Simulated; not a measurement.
System: SiC, space group P6_3mc (No. 186).

Starting cell:
```xyz
12
Lattice="3.0950 0.0000 0.0000 -1.5475 2.6803 0.0000 0.0000 0.0000 15.1700" Properties=species:S:1:pos:R:3 pbc="T T T"
Si    1.5475    0.8934    6.9524
Si    0.0000    1.7869   14.5374
Si    1.5475    0.8934   12.0101
Si    0.0000    1.7869    4.4251
Si    0.0000    0.0000    9.4812
Si    0.0000    0.0000    1.8962
C     1.5475    0.8934    5.0562
C     0.0000    1.7869   12.6412
C     1.5475    0.8934   10.1138
C     0.0000    1.7869    2.5288
C     0.0000    0.0000    7.5850
C     0.0000    0.0000    0.0000
```

Method: plane-wave DFT, no spin polarisation; energies at scaled volumes of the given cell, shape and fractions fixed, counted from the fit's minimum, third-order Birch-Murnaghan fit. Level: PBEsol.

k mesh 10×10×2; occupations Fermi–Dirac; smearing width 0.05 eV; potentials built-in PAW; wave cutoff 420 eV; density cutoff 1680 eV.

Describe the result: the energy and pressure against volume. The volume takes the values 9.86, 10.07, 10.28, 10.49, 10.70, 10.91, 11.12 Å³/atom.

A third-order Birch–Murnaghan fit gives V0 = 10.34 Å³/atom, B0 = 222 GPa and B′ = 3.9. The energy is 16.46 meV/atom at volume 9.86 Å³/atom and 36.31 meV/atom at 11.12 Å³/atom; the lowest computed point is at volume 10.28 Å³/atom (0.23 meV/atom). The pressure falls from 11.50 GPa at volume 9.86 Å³/atom to −14.03 GPa at 11.12 Å³/atom, and changes sign near 10.34 Å³/atom.

| volume (Å³/atom) | energy (meV/atom) | pressure (GPa) |
| --- | --- | --- |
| 9.86 | 16.46 | 11.50 |
| 10.07 | 5.00 | 6.12 |
| 10.28 | 0.23 | 1.25 |
| 10.49 | 1.50 | −3.15 |
| 10.70 | 8.29 | −7.15 |
| 10.91 | 20.05 | −10.76 |
| 11.12 | 36.31 | −14.03 |

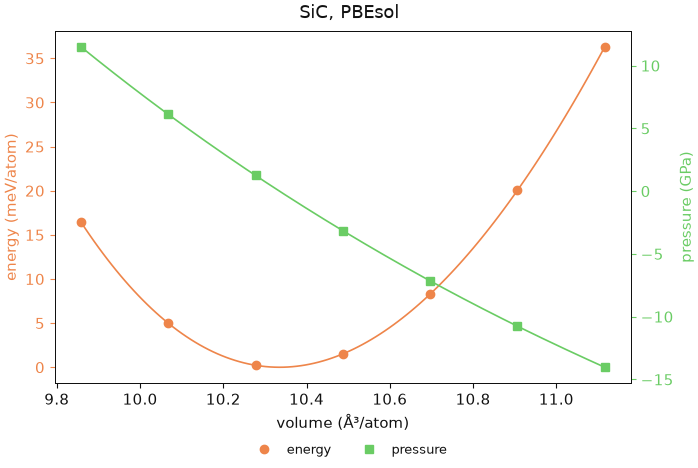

Caveats: the atomic fractions, and in a volume scan the shape, are frozen while scaling, which makes layered, chain and framework solids too stiff.

Time and hardware: the PBEsol equation of state behind this (12 atoms in its input) took 98 s of wall time on 2 threads of Intel Xeon at 2.5 GHz (Skylake/Cascade Lake). The host was shared, and the program was a development build.
